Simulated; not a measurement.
# Calculations on ZnAu

**1. A change**

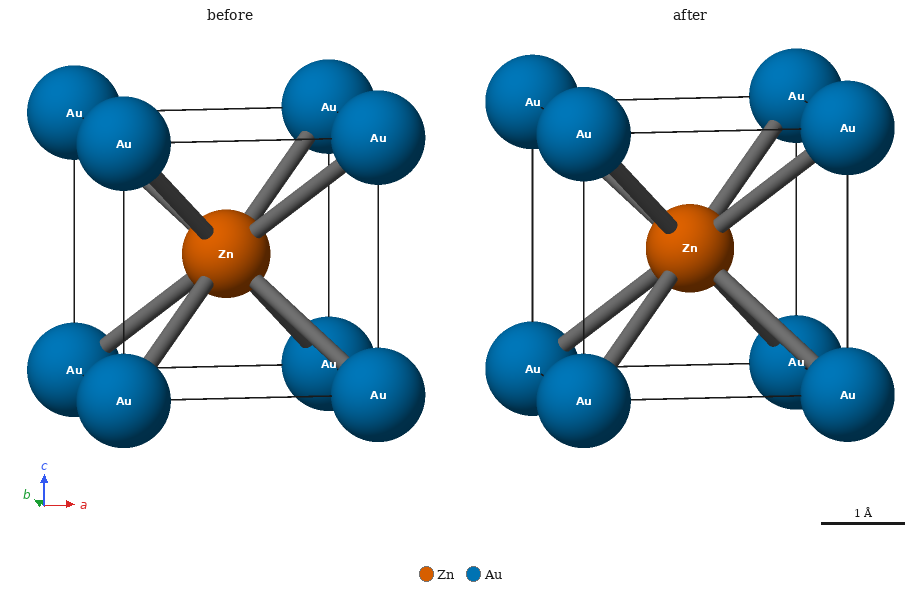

Left: solid ZnAu (set up in Pm-3m) in its unrelaxed database cell. Right: the same structure after one change, at the same scale. The picture is a ball-and-stick view of the cell of the calculation, seen slightly off an axis.

Computed with an electronic-structure code, DFT PBE, scalar-relativistic, plane waves, PAW. (plane-wave cutoff 420 eV; k-point mesh 14 × 14 × 14; occupations gaussian; smearing width 0.1 eV; no spin polarisation)

Question: What was changed?

Answer: All lengths are scaled by +3.7 % (volume +11.5 %), the atoms keeping their fractional coordinates. No relaxation follows.

Question: How do the computed properties respond?

Answer: Energy change: +18.8 meV per atom. The pressure goes from 4.8 to −6.8 GPa. All forces vanish by symmetry. Near-neighbour distances before and after: Au–Zn 2.725 → 2.826 Å. The space group stays Pm-3m (No. 221).

**2. A change**

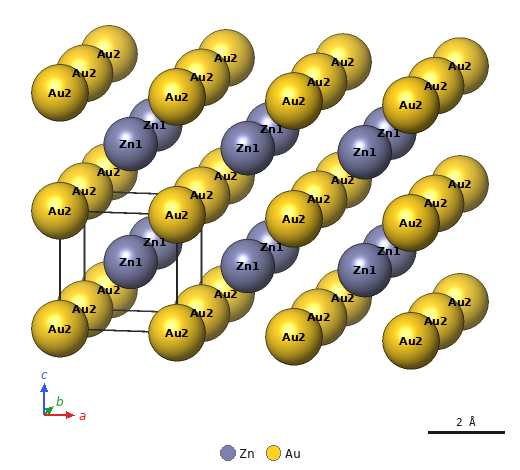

This is a symmetric starting cell of ZnAu. Style: spheres-only. Shown: the cell of the calculation, repeated 3 × 2 × 2 with one cell outlined, slightly off an axis.

These are results of DFT PBEsol, scalar-relativistic, plane waves, PAW, not measurements. Set-up: plane-wave cutoff 420 eV; k-point mesh 14 × 14 × 14; occupations gaussian; smearing width 0.1 eV; no spin polarisation.

The variant: All lengths are scaled by −2.5 % (volume −7.2 %), the atoms keeping their fractional coordinates. No relaxation follows. The starting cell wasn't computed here and needn't be at equilibrium, so pressure and forces aren't due to the change alone.

### What does the calculation give for the changed structure?

The pressure is 9.4 GPa (not all of it need come from the change, since the unchanged cell can be under pressure at this level too). All forces vanish by symmetry. Among the bonded contacts that change: Au–Zn 2.725 → 2.658 Å. The space group stays Pm-3m (No. 221).

Drawn alike, the variant:

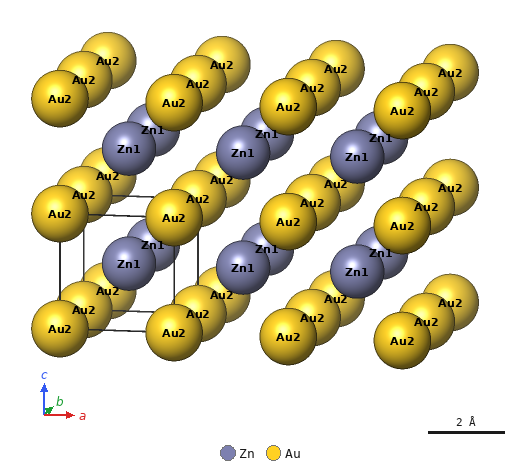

**3. Distortion**

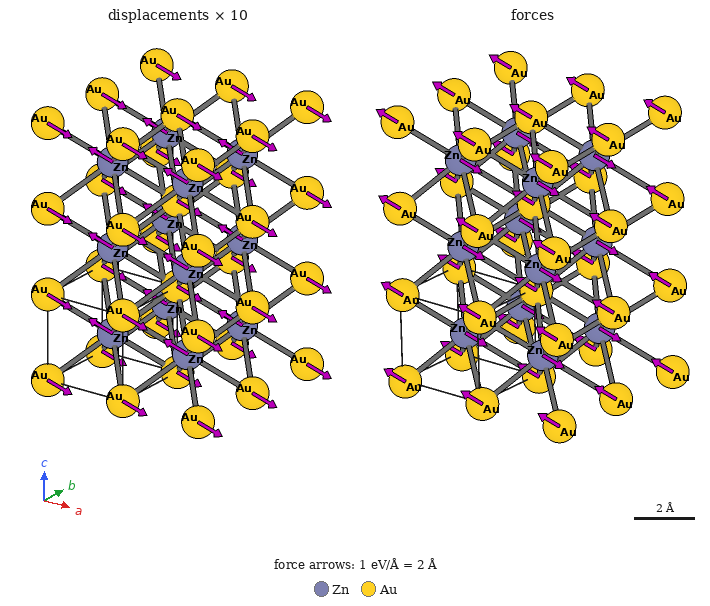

Left: solid ZnAu (set up in Pm-3m) in its unrelaxed database cell, with purple arrows for the displacements applied to it (without the part that the change of the cell carries along). Right: the displaced structure with the computed forces. Besides, the cell is strained by +5.1 % along [1 1 −1] and −0.9 % across it (volume +3.3 %). A ball-and-stick model of the cell of the calculation, repeated 2 × 2 × 3 with one cell outlined, seen from a free direction.

These are results of an electronic-structure code, DFT PBE, scalar-relativistic, plane waves, PAW, not measurements. Settings: plane-wave cutoff 420 eV; occupations gaussian; smearing width 0.1 eV; no spin polarisation. The k-mesh is chosen for each cell (14×14×14, 12×12×12).

Question: How do the forces relate to the distortion?

Answer: Atoms are displaced by 0.11 Å relative to the cell: Au 0.11 Å along [1 1 −1], Zn 0.11 Å along [−1 −1 1]. No relaxation follows. The pressure goes from 4.8 to 2.7 GPa. The principal stresses (compression positive) are 1.4 GPa along [1 1 −1] and 3.3 GPa across it. The largest forces, 0.47 eV/Å, act on Zn and Au; on the Zn atom it points along [1 1 −1]. The forces point straight back along the displacements (cosine −1.00). Among the bonded contacts that change: Au–Zn 2.725 → 2.654 to 3.076 Å. The space group (tolerance 0.01 Å) goes from Pm-3m (No. 221) to R3m (No. 160).

Wall times with 2 atoms in the input: PBEsol single point, 4.3 s; PBE single point (3 runs), 4.6 to 12 s each. They ran on one thread of Arm Neoverse V1 (where recorded). Launch command of the longest: `dft run input.yaml --threads 1 --pin off --max-ram 1331MiB --backend cpu --events-out ev --progress --plain --runs-dir out`. Each time covers all that its run computed. Some hosts were shared with other jobs. The program was a development build.
